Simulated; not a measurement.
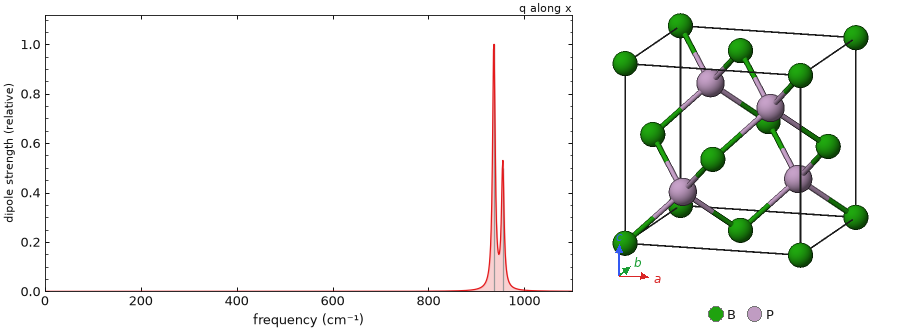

The figure shows the polar optical modes, transverse and longitudinal, approaching the zone centre along x for BP, space group F-43m (No. 216). Lines are broadened by Lorentzians of 6.3 cm⁻¹ full width; the spectrum is scaled to its strongest line. The conventional cell is drawn beside the plot.

Structure:
```
B P
1.0
     0.00000    2.15608    2.15608
     2.15608    0.00000    2.15608
     2.15608    2.15608    0.00000
B P
1 1
Direct
  0.00000 0.00000 0.00000
  0.75000 0.75000 0.75000
```

Computed with an electronic-structure code: optical phonons of an insulator on the approach to the zone centre along x, y and z with the field of polar modes, imaginary frequencies are negative; plane waves with PAW datasets. Level: PBE, no spin polarisation.

- wave cutoff: 420 eV
- k mesh: 12×12×12
- occupations: fixed
- pressure: 35 GPa

### Which of the stronger lines are transverse and which longitudinal?

The transverse (TO, twofold) lines lie at 936.3 and the longitudinal (LO) ones at 954.9 cm⁻¹, the same along x, y and z by the cubic symmetry.

Note: a crossing between the sampled k points may be missed.

Cost: the PBE phonon run behind this needed 39 s on one thread of Arm Neoverse V1, with a peak memory of 0.52 GiB. Launch command: `dft run input.yaml --threads 1 --pin off --max-ram 3072MiB --backend cpu --events-out ev --progress --plain --runs-dir out`. The host was shared, so the time is rough. The program was a development build.
